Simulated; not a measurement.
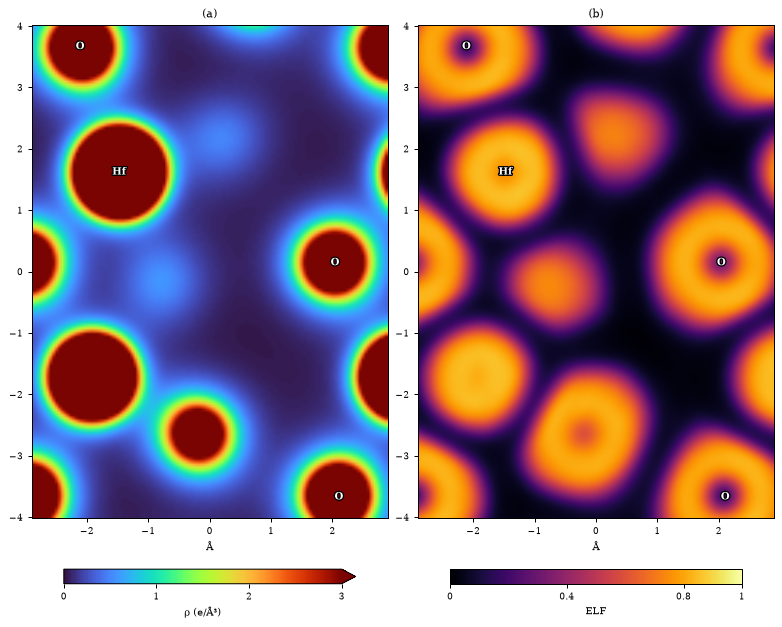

*HfO₂. (a) valence pseudo-density; (b) electron localisation function on the (011) plane of the conventional cell.*

Space group P2₁/c; a cell that goes back to a database of computed crystals (as listed there, or changed since), not necessarily the ambient phase.

Level of theory: DFT PBEsol, scalar-relativistic, plane waves, PAW.

In a PAW calculation such maps are meaningful between the atoms, not at the nuclei.

Question: Interpret the plot.

Answer: The plane passes through Hf and O nuclei. Atoms just off the plane (Hf, 0.3 Å away and O, 0.3 Å away) can leave unmarked features too. Hf–O (2.14 Å): ρ at the midpoint is about 0.67 e/Å³; the ELF peaks at about 0.85 in the valence shell of O, 0.6 Å from its nucleus, and drops to about 0.20 between the two atoms (no shared electron pair shows on this line). Between the atoms the lowest density in this plane is 0.03 e/Å³. The features right at Hf lie inside the PAW spheres, where the map follows smoothed inner orbitals and isn't to be read closely.

The PBEsol cell relaxation behind this (12 atoms in its input) took 39 s of wall time on 8 threads of Arm Neoverse V1, with a peak memory of 0.98 GiB. The command was `dft run input.yaml --threads 8 --pin off --max-ram 16384MiB --backend cpu --events-out ev --progress --plain --runs-dir out`. The host was shared, and the program was a development build.
